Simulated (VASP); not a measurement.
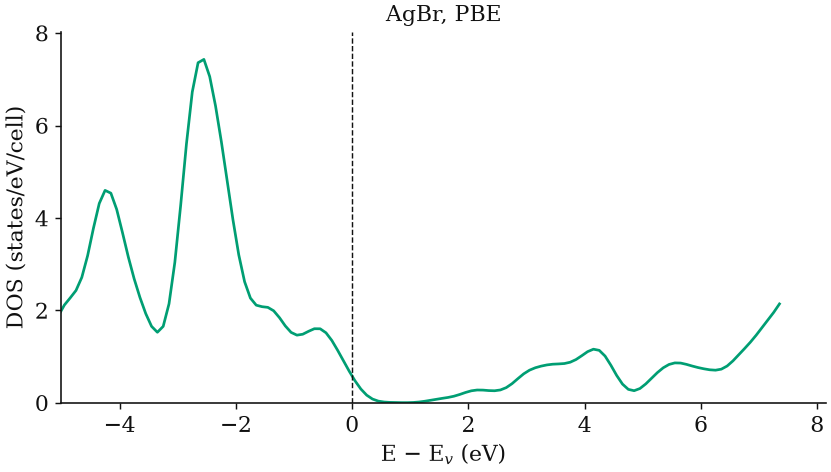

Write a caption that states what the plot shows.

Density of states of rocksalt AgBr, space group Fm-3m (No. 225), 2 atoms in the primitive cell (cubic a = 5.673 Å). Computed with VASP: PBE, VASP PAW PBE potentials, release 64 (Ag, Br), no spin polarisation, no spin-orbit coupling, 8×8×8 k mesh, 520 eV cutoff. Energies are counted from the top of the valence band. The DOS curve is built from the levels of the k mesh with Gaussians 0.55 eV wide, which also blur the band edges; ripples of that width can come from the mesh.

There is a gap; over the k points computed it is 0.67 eV (indirect; the smallest direct gap on the k mesh is 2.73 eV). Within the window shown, the tallest peak of the filled states lies 2.6 eV under the valence-band top, at about 7.4 states per eV and cell.

Spin-orbit coupling is left out, which matters for Br. LDA, GGA and most meta-GGA functionals understate gaps. The cell is at 4 GPa in this functional. The cell was derived from a database entry in an earlier step, so it needn't be the measured one.

The PBE band structure behind this (2 atoms in its input) needed 46 s of wall time on one MPI rank of Intel Xeon 6975P-C (Granite Rapids). Command: `mpirun -np 1 vasp_std > vasp.out`. The host was shared with other jobs.
